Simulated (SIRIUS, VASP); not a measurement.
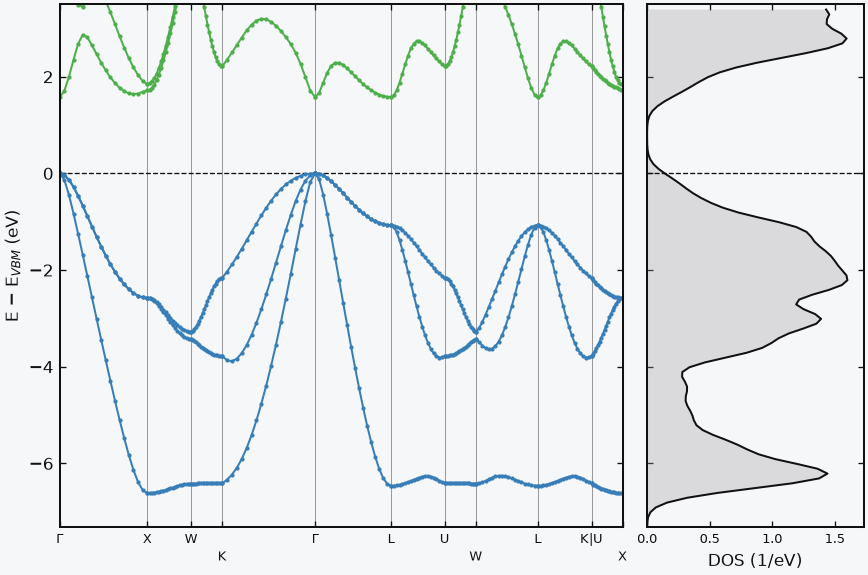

Band structure and density of states. Energies are counted from the top of the valence band. The DOS curve is built from the levels of the k mesh with Gaussians 0.55 eV wide, which also blur the band edges; ripples of that width can come from the mesh.

Which of these calculations gave it?
A. zincblende GaP, space group F-43m (No. 216), 2 atoms in the primitive cell (cubic a = 5.506 Å); PBE
B. zincblende MgS, space group F-43m (No. 216), 2 atoms in the primitive cell (cubic a = 5.666 Å); PBEsol
C. rocksalt ScS, space group Fm-3m, 2 atoms in the primitive cell (cubic a = 5.153 Å); PBEsol

Answer. A. The material is gapped. The gap along this path is 1.57 eV and direct: both edges lie at Γ. Three bands meet at the valence-band top at Γ: it is triply degenerate (spin aside). The direct gaps are 4.29 eV at X, 4.38 eV at U and 2.65 eV at L. A face-centred cubic lattice: the path Γ–X–W–K–Γ–L–U–W–L–K|U–X runs through the special points of its Brillouin zone.

Level of theory: PBE, VASP PAW PBE potentials, release 64 (Ga_d, P), no spin polarisation, no spin-orbit coupling, 8×8×8 k mesh, 520 eV cutoff, Gaussian smearing of 0.02 eV; code VASP.

Measured GaP has its conduction bottom near X; the order of its valleys hangs on the functional and the volume. LDA, GGA and most meta-GGA functionals understate gaps. The cell was derived from a database entry in an earlier step, so it needn't be the measured one.

Wall times: PBEsol band structure in SIRIUS, 40 s on one thread. Between them, the runs used one thread of various Arm Neoverse and Intel Xeon processors. Each time covers all that its run computed. The hosts were shared, so the times are rough.
